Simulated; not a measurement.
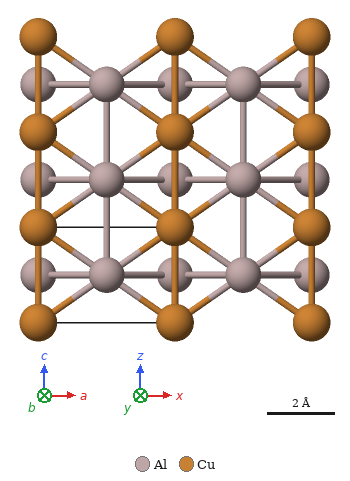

A scan of a crystal of Al₂Cu (P4/mmm): the cell is strained in shear in the xz plane, with the atoms kept at their fractional coordinates. x, y and z are the Cartesian axes of the input. The picture shows the reference cell. A ball-and-stick model of the cell of the calculation, repeated 2 × 1 × 3 with one cell outlined, seen along the b axis.

Level of theory: DFT PBEsol, scalar-relativistic, plane waves, PAW. Settings: plane-wave cutoff 420 eV; k-point mesh 12 × 12 × 16; occupations gaussian; smearing width 0.15 eV; no spin polarisation. Energies (free energies at the smearing named) are counted from the relaxed crystal.

The input:
```yaml
crystal:
  lattice:
    - [4.0841721988, 0.0, 0.0]
    - [0.0, 4.0841721988, 0.0]
    - [0.0, 0.0, 2.8463947459]
  atoms:
    - { symbol: Al, position: [0.5, 0.0, 0.5] }
    - { symbol: Al, position: [0.0, 0.5, 0.5] }
    - { symbol: Cu, position: [0.0, 0.0, 0.0] }
basis:
  ecutwfc: 420
kpoints:
  mp_grid: { grid: [12, 12, 16] }
hamiltonian:
  xc: pbesol
scf:
  occupations: { method: gaussian, width: 0.15 }
output:
  forces: true
  stress: true
  eigenvalues: true
  write_density: true
  write_potential: true
  elf: true
  volumetric_format: npy
```

Command:
```bash
dft run input.yaml --threads 1 --pin off --max-ram 2560MiB --backend cpu --events-out ev --progress --plain --runs-dir out
```

**What energies does the calculation give (the strain: −0.0200, −0.0150, −0.0100, −0.0050, 0.0000, 0.0025, 0.0050, 0.0075, 0.0100, 0.0125, 0.0150, 0.0175, 0.0200)?**

| engineering shear strain | E − E(ref) (meV/atom) |
| --- | --- |
| −0.0200 | 1.19 |
| −0.0150 | 0.67 |
| −0.0100 | 0.30 |
| −0.0050 | 0.07 |
| 0.0000 | 0.00 |
| 0.0025 | 0.02 |
| 0.0050 | 0.07 |
| 0.0075 | 0.17 |
| 0.0100 | 0.30 |
| 0.0125 | 0.47 |
| 0.0150 | 0.67 |
| 0.0175 | 0.91 |
| 0.0200 | 1.19 |

Points that are alike by symmetry were computed once.

Of the computed points the lowest is at the strain 0.00, 0.00 meV/atom. The end points stand at 1.19 meV/atom (−0.02) and 1.19 meV/atom (0.02). The curvature at zero strain, (1/V) d²E/dε², is about 60 GPa; it is C₅₅ with clamped ions. The distortion takes the space group from P4/mmm to P2/m. At the strain −0.02 the cell of the drawing goes β 90.0° → 91.1°.

The computed profile (hollow markers are points alike by symmetry):

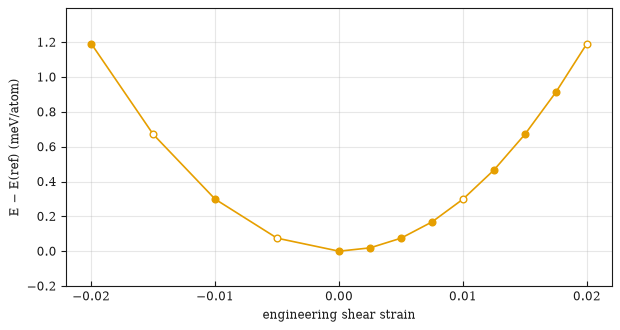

Time and hardware: 9 of the runs behind this (PBEsol single point; inputs of 3 atoms) took 14 to 40 s of wall time each (median 28 s), on one thread of Arm Neoverse V2. The hosts were shared, and the program was a development build.
